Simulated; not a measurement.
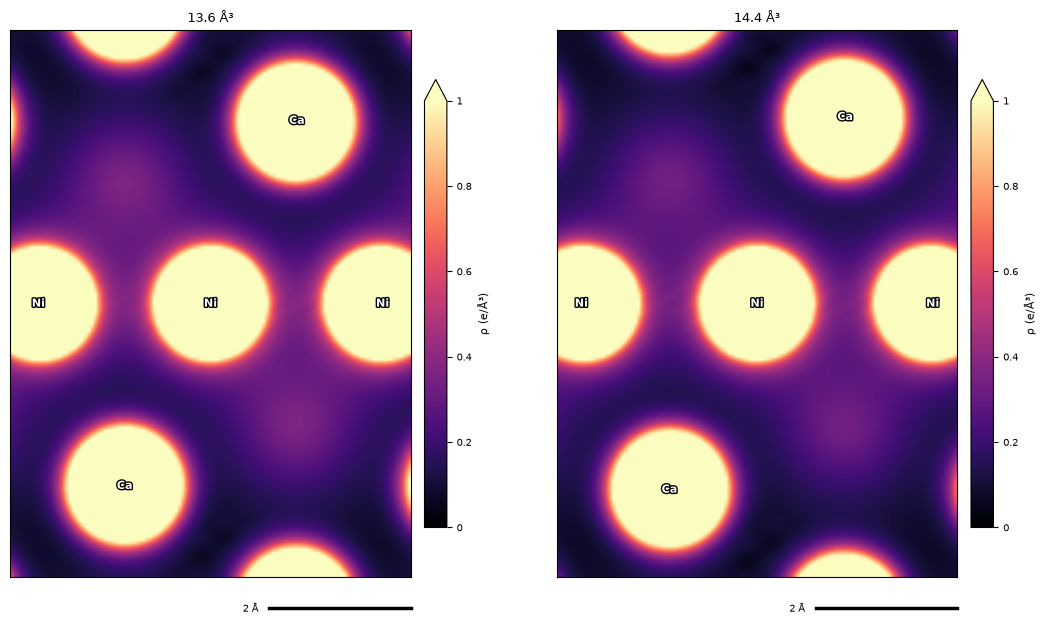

CaNi$_{2}$. The valence electron density of cells scaled evenly to different volumes (given per atom above each panel), on the (011̄) plane of each (indices in the axes of the cell below), at one length scale and on one colour scale.

A structure from a database of computed crystals, not necessarily the ambient phase; the program warned that a starting moment wasn't kept; spin-polarised, but the moments vanished.

All numbers below come from Kohn-Sham DFT of a periodic cell, PBEsol, built-in PAW.

The largest cell:

```
CELL_PARAMETERS angstrom
0.00000 3.51117 3.51117
3.51117 0.00000 3.51117
3.51117 3.51117 0.00000
ATOMIC_POSITIONS crystal
Ni 0.12500 0.12500 0.62500
Ni 0.12500 0.62500 0.12500
Ni 0.62500 0.12500 0.12500
Ni 0.12500 0.12500 0.12500
Ca 0.75000 0.75000 0.75000
Ca 0.50000 0.50000 0.50000
```

| volume (Å³/atom) | Ni–Ni contact in the plane (Å) | ρ at its midpoint (e/Å³) | pressure (GPa) | 
| --- | --- | --- | --- |
| 13.57 | 2.433 | 0.386 | 10.0 | 
| 14.08 | 2.462 | ? | ? | 
| 14.43 | 2.483 | 0.338 | 2.0 | 

Q: What values belong in the row with question marks?

A: Over the known rows ln ρ falls by 2.66 per Å of Ni–Ni distance (the line through the two), which gives 0.357 e/Å³ at 2.462 Å; the calculation gives 0.352 e/Å³. For the pressure, a straight line in volume between the neighbouring rows gives 5.3 GPa; the calculation gives 5.0.

Timing: 3 timed runs behind this (PBEsol cell relaxation; inputs of 6 atoms) needed 87 s to 1.7 min of wall time each, on 2 threads of Arm Neoverse N1. Launch command: `dft run input.yaml --threads 2 --pin off --max-ram 5632MiB --backend cpu --events-out ev --progress --plain --runs-dir out`. The hosts were shared, and the program was a development build.
